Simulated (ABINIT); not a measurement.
# SnS (F-43m) in ABINIT: reference runs

How does SnS come out in PBE? The cell is run as given.

Everything below comes from runs of ABINIT 10.8.3 (patched build). Logs are shortened: lines on timing, memory, paths and dates and some standing lists are left out, and cuts for length are marked. The log counts tension as positive stress, the text compression.

**1. The crystal as given**

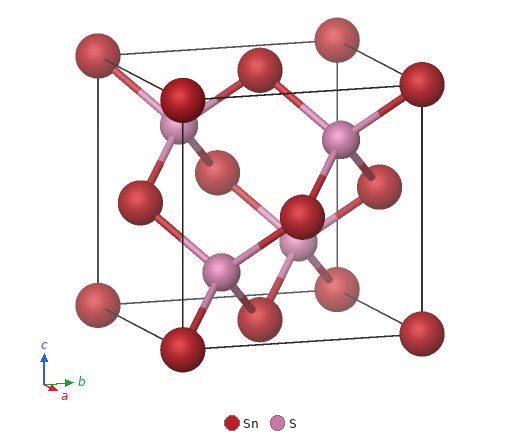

The structure, seen slightly off an axis (tin red, sulfur pink).

Measurements of this composition are mostly on another form, of space group No. 62.

**2. Single point, PBE**

File run.abi:

```
# Pseudopotentials
pp_dirpath "./"
pseudos "Sn.GGA_PBE-JTH.xml, S.GGA_PBE-JTH.xml"

# Structure
structure "poscar:POSCAR"
natom 2

# Plane-wave basis
ecut 22.0
pawecutdg 44.0
pawxcdev 0

# k points
kptopt 1
ngkpt 7 7 7
nshiftk 1
shiftk 0.0 0.0 0.0

# Exchange and correlation
ixc 11

# Bands and occupations
nband 14
occopt 3
tsmear 0.05 eV

# SCF cycle
nstep 100
tolvrs 1.0e-9

# Output
iomode 3
prtwf 0
prtden 0
prteig 0
prtebands 0
enunit 1
```

File POSCAR:

```
SnS
1.0
    0.0000000000      3.2651420000      3.2651420000
    3.2651420000      0.0000000000      3.2651420000
    3.2651420000      3.2651420000      0.0000000000
Sn S
1 1
Direct
    0.0000000000      0.0000000000      0.0000000000  Sn
    0.2500000000      0.2500000000      0.2500000000  S
```

Potentials or basis: JTH PAW PBE v2.0.

Started as:

```
> abinit run.abi > log 2>&1
```

run.abo:

```text
.Version 10.8.3 of ABINIT
 Symmetries : space group F-4 3 m (#216); Bravais cF (face-center cubic)
================================================================================
 Values of the parameters that define the memory need of the present run
     intxc =       0    ionmov =       0      iscf =      17    lmnmax =      18
     lnmax =       6     mgfft =      40  mpssoang =       3    mqgrid =    3001
     natom =       2  nloc_mem =       2    nspden =       1   nspinor =       1
    nsppol =       1      nsym =      24    n1xccc =       1    ntypat =       2
    occopt =       3   xclevel =       2
       mpw =        2334          nfft =       64000          nkpt =          20
 PAW method is used; the additional fine FFT grid is defined by:
   mgfftf=        54    nfftf =    157464
================================================================================
================================================================================

--------------------------------------------------------------------------------
------------- Echo of variables that govern the present computation ------------
--------------------------------------------------------------------------------
 -outvars: echo values of preprocessed input variables --------
            acell      1.0000000000E+00  1.0000000000E+00  1.0000000000E+00 Bohr
              amu      1.18710000E+02  3.20660000E+01
             ecut      2.20000000E+01 Hartree
           enunit           1
              ixc          11
         kptrlatt        7    0    0      0    7    0      0    0    7
          kptrlen      6.10821027E+01
            natom           2
            nband          14
            ngfft          40      40      40
          ngfftdg          54      54      54
             nkpt          20
            nstep         100
             nsym          24
           ntypat           2
           occopt           3
        pawecutdg      4.40000000E+01 Hartree
         pawxcdev           0
           prtden           0
        prtebands           0
           prteig           0
            prtwf           0
            rprim      0.0000000000E+00  6.1702241422E+00  6.1702241422E+00
                       6.1702241422E+00  0.0000000000E+00  6.1702241422E+00
                       6.1702241422E+00  6.1702241422E+00  0.0000000000E+00
          spgroup         216
           tolvrs      1.00000000E-09
           tsmear      1.83746611E-03 Hartree
            typat      1  2
           useylm           1
           xangst      0.0000000000E+00  0.0000000000E+00  0.0000000000E+00
                       1.6325710000E+00  1.6325710000E+00  1.6325710000E+00
            xcart      0.0000000000E+00  0.0000000000E+00  0.0000000000E+00
                       3.0851120711E+00  3.0851120711E+00  3.0851120711E+00
             xred      0.0000000000E+00  0.0000000000E+00  0.0000000000E+00
                       2.5000000000E-01  2.5000000000E-01  2.5000000000E-01
            znucl       50.00000   16.00000
[... 126 lines left out ...]
 reduced coordinates (array xred) for    2 atoms
       0.000000000000      0.000000000000      0.000000000000
       0.250000000000      0.250000000000      0.250000000000
 rms dE/dt=  1.0993E-28; max dE/dt=  0.0000E+00; dE/dt below (all hartree)
    1       0.000000000000      0.000000000000      0.000000000000
    2       0.000000000000     -0.000000000000      0.000000000000

 cartesian coordinates (angstrom) at end:
    1      0.00000000000000     0.00000000000000     0.00000000000000
    2      1.63257100000000     1.63257100000000     1.63257100000000

 cartesian forces (hartree/bohr) at end:
    1     -0.00000000000000     0.00000000000000    -0.00000000000000
    2      0.00000000000000    -0.00000000000000     0.00000000000000
 frms,max,avg= 1.0909836E-29 1.0909836E-29   0.000E+00  0.000E+00  0.000E+00 h/b

 cartesian forces (eV/Angstrom) at end:
    1     -0.00000000000000     0.00000000000000    -0.00000000000000
    2      0.00000000000000    -0.00000000000000     0.00000000000000
 frms,max,avg= 5.6100630E-28 5.6100630E-28   0.000E+00  0.000E+00  0.000E+00 e/A
 length scales=  1.000000000000  1.000000000000  1.000000000000 bohr
              =  0.529177210544  0.529177210544  0.529177210544 angstroms
 Fermi (or HOMO) energy (eV) =   3.05899   Average Vxc (eV)=  -7.95685
 Eigenvalues (   eV  ) for nkpt=  20  k points:
 kpt#   1, nband= 14, wtk=  0.00292, kpt=  0.0000  0.0000  0.0000 (reduced coord)
 -18.66680  -18.66680  -18.66680  -18.65647  -18.65647   -9.98212   -2.00414    0.61918
   0.61918    0.61918    4.80369    4.80369    4.80369    8.44396
 prteigrs : prtvol=0 or 1, do not print more k-points.

--- !EnergyTerms
iteration_state     : {dtset: 1, }
comment             : Components of total free energy in Hartree
kinetic             :  1.60636029789199E+01
hartree             :  3.26598218432611E+01
xc                  : -1.05301640184691E+01
Ewald energy        : -4.85563091607580E+01
psp_core            :  1.23264459452357E+00
local_psp           : -8.86902824340427E+01
PAW spherical_terms :  1.77698029875298E+01
internal            : -8.00508832090355E+01
'-kT*entropy'       : -2.44536508090364E-05
total_energy        : -8.00509076626863E+01
total_energy_eV     : -2.17829616775072E+03
...

--- !EnergyTermsDC
iteration_state     : {dtset: 1, }
comment             : '"Double-counting" decomposition of free energy'
band_energy         : -7.72702311732793E+00
Ewald energy        : -4.85563091607580E+01
psp_core            :  1.23264459452357E+00
xc_dc               : -3.49004728978751E+01
PAW spherical_terms :  9.90027743460950E+00
internal            : -8.00508831468279E+01
'-kT*entropy'       : -2.44536508090364E-05
total_energy_dc     : -8.00509076004787E+01
total_energy_dc_eV  : -2.17829616605796E+03
...

--- !EnergyTermsWithPAWCore
iteration_state     : {dtset: 1, }
comment             : 'Components of total free energy, including PAW core contributions'
Total energy        : -6.57654832934275E+03
Total energy DC     : -6.57654832928054E+03
Total energy (eV)   : -1.78956996755107E+05
Total energy DC (eV): -1.78956996753414E+05
...

 Cartesian components of stress tensor (hartree/bohr^3)
  sigma(1 1)=  2.33568507E-06  sigma(3 2)=  0.00000000E+00
  sigma(2 2)=  2.33568507E-06  sigma(3 1)=  0.00000000E+00
  sigma(3 3)=  2.33568507E-06  sigma(2 1)=  0.00000000E+00

-Cartesian components of stress tensor (GPa)         [Pressure= -6.8718E-02 GPa]
- sigma(1 1)=  6.87182271E-02  sigma(3 2)=  0.00000000E+00
- sigma(2 2)=  6.87182271E-02  sigma(3 1)=  0.00000000E+00
- sigma(3 3)=  6.87182271E-02  sigma(2 1)=  0.00000000E+00

== END DATASET(S) ==============================================================
================================================================================

 -outvars: echo values of variables after computation  --------
            acell      1.0000000000E+00  1.0000000000E+00  1.0000000000E+00 Bohr
           etotal     -8.0050907600E+01
            fcart     -1.0909835531E-29  1.0909835531E-29 -1.0909835531E-29
                       1.0909835531E-29 -1.0909835531E-29  1.0909835531E-29
            rprim      0.0000000000E+00  6.1702241422E+00  6.1702241422E+00
                       6.1702241422E+00  0.0000000000E+00  6.1702241422E+00
                       6.1702241422E+00  6.1702241422E+00  0.0000000000E+00
           strten      2.3356850654E-06  2.3356850654E-06  2.3356850654E-06
                       0.0000000000E+00  0.0000000000E+00  0.0000000000E+00
           xangst      0.0000000000E+00  0.0000000000E+00  0.0000000000E+00
                       1.6325710000E+00  1.6325710000E+00  1.6325710000E+00
             xred      0.0000000000E+00  0.0000000000E+00  0.0000000000E+00
                       2.5000000000E-01  2.5000000000E-01  2.5000000000E-01
 Calculation completed.
```

Wall time 30 s (1 thread of Arm Neoverse V1, shared host); peak memory 0.14 GiB.

Results:

```yaml
Free_energy: -2178.2962 eV
Pressure: -0.1 GPa
Band_gap_on_the_k_mesh: 0.40 eV, indirect (least direct gap 0.81 eV)
Valence_electrons_inside_the_program's_atomic_spheres: Sn 11.75; S 3.52
```

Caveat: spin-orbit coupling is left out, which moves the levels of the heavy elements; an odd mesh through Γ misses points on the zone boundary, where band edges often lie.
